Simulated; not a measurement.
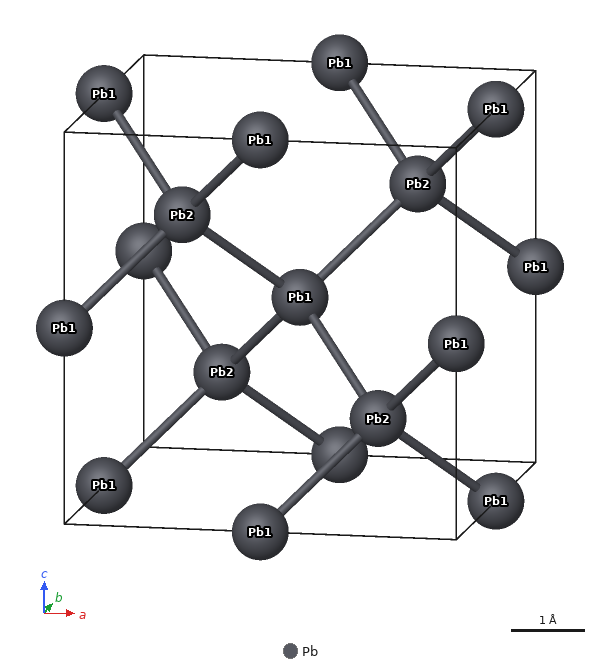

This is a symmetric starting cell of Pb (made from another compound by putting Pb in place of C). A ball-and-stick model of the conventional cell (4 times the calculation's cell), seen slightly off an axis. Lengths and directions refer to the drawn axes.

Level of theory: DFT PBE, scalar-relativistic, plane waves, PAW. Set-up: plane-wave cutoff 420 eV; k-point mesh 14 × 14 × 14; occupations gaussian; smearing width 0.1 eV; no spin polarisation.

Now this is done to it. All lengths are scaled by −0.5 % (volume −1.4 %), the atoms keeping their fractional coordinates. No relaxation follows. The starting cell wasn't computed here and needn't be at equilibrium, so the pressure needn't be due to the change alone.

Input file:
```yaml
crystal:
  lattice:
    - [0.0, 2.7563643755, 2.7563643755]
    - [2.7563643755, 0.0, 2.7563643755]
    - [2.7563643755, 2.7563643755, 0.0]
  atoms:
    - { symbol: Pb, position: [0.5, 0.5, 0.5] }
    - { symbol: Pb, position: [0.75, 0.75, 0.75] }
basis:
  ecutwfc: 420
kpoints:
  mp_grid: { grid: [14, 14, 14] }
hamiltonian:
  xc: pbe
scf:
  occupations: { method: gaussian, width: 0.1 }
output:
  forces: true
  stress: true
  eigenvalues: true
```

What is the effect?

Near-neighbour distances before and after: Pb–Pb 2.398 → 2.387 Å. The space group stays Fd-3m (No. 227). The pressure is 114.8 GPa (not all of it need come from the change, since the unchanged cell can be under pressure at this level too). All forces vanish by symmetry.

The PBE single point behind this (2 atoms in its input) took 8 s (wall time) on one thread (processor not recorded). The program was a development build.
